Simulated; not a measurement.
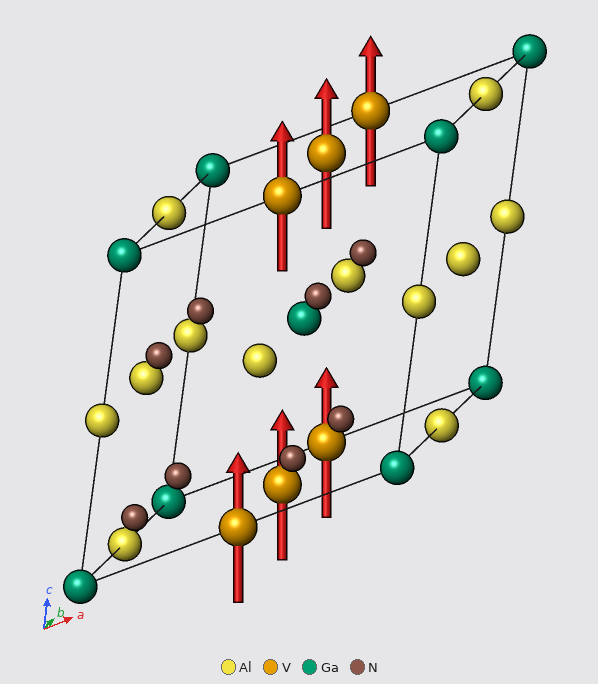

An orthographic spheres-only view of the structure, slightly off an axis. Thin lines show the simulation cell, with boundary atoms drawn in all their periodic places. Arrows are the site magnetic moments above 0.25 μB (those induced on non-metal atoms are left out); longer means larger, and red and blue are up and down (without spin-orbit coupling the axis itself is arbitrary).

This is the state reached for Al$_{2}$VGaN$_{4}$. Computed with DFT PBEsol, scalar-relativistic, plane waves, PAW. Settings: plane-wave cutoff 420 eV, 8×8×8 k-mesh, Gaussian smearing of 0.1 eV, collinear spins.

Q: What is the magnetic arrangement?

A: Ferromagnetic (within this cell). Site moments: 2 V +1.3 μB. The net spin moment of the whole cell is 4.0 μB, including what lies between the atoms and on sites without an arrow.

The starting point was a structure listed in the Materials Project, with elements exchanged, so it need not be a known form of the compound. The structure drawn was relaxed with the program, DFT PBEsol, scalar-relativistic, plane waves, PAW.

Time and hardware: the PBEsol cell relaxation behind this (16 atoms in its input) took 9.6 min (wall time) on 2 threads of Intel Xeon 6975P-C (Granite Rapids), with a peak memory of 1.8 GiB. The host was shared, so the time is rough. The program was a development build.
